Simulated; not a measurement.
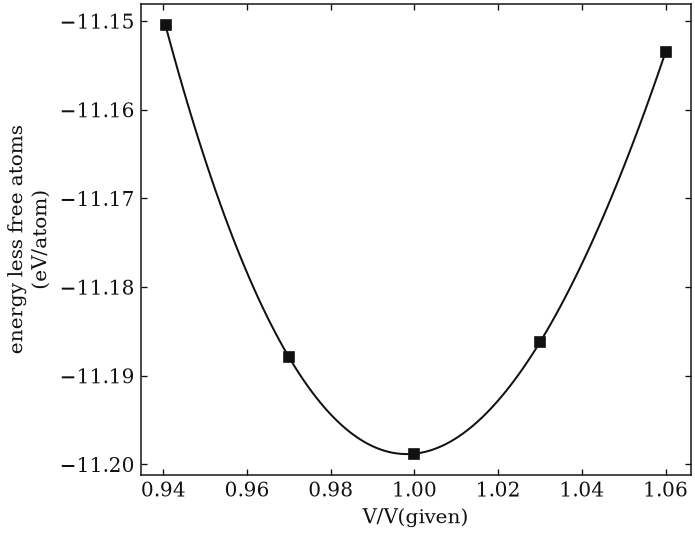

The picture above shows the energy less free atoms against V/V(given) for WC, space group P-6m2 (No. 187).

Structure:
```xyz
2
Lattice="2.9005 0.0000 0.0000 -1.4503 2.5119 0.0000 0.0000 0.0000 2.8290" Properties=species:S:1:pos:R:3 pbc="T T T"
W     0.0000    0.0000    0.0000
C     1.4503    0.8373    1.4145
```

Calculation: periodic Kohn-Sham DFT of a crystal at fixed atoms, scaled to the stated factor times the given cell; pressure positive in compression, energy less spherical unpolarised free atoms. Level: PBEsol.

method all-electron LAPW; relativity scalar; k mesh 13×13×12; occupations Fermi–Dirac; smearing width 0.05 eV; basis error target 1 (meV/atom); nucleus Gaussian.

V(given) is 10.31 Å³/atom.

From this curve and the settings, what does the calculation give for the pressure at the same points?

The pressure falls from 27.5 GPa at V/V(given) 0.941 to −21.6 GPa at 1.060, and changes sign near 0.998.

```
V/V(given)  pressure (GPa)
     0.941            27.5
     0.970            12.4
     1.000            -0.8
     1.030           -12.0
     1.060           -21.6
```

Limits of the calculation: no spin-orbit coupling on heavy atoms; shape and atomic fractions are frozen while scaling, which makes layered, chain and framework solids too stiff.

Timing: 5 timed runs behind this (inputs of 2 atoms) took 56 to 67 s of wall time each (median 61 s), on one thread of Arm Neoverse V1. Launch command: `dft run input.yaml --threads 1 --pin off --max-ram 3072MiB --backend cpu --events-out ev --progress --plain --runs-dir out`. The hosts were shared with other jobs. The program was a development build.
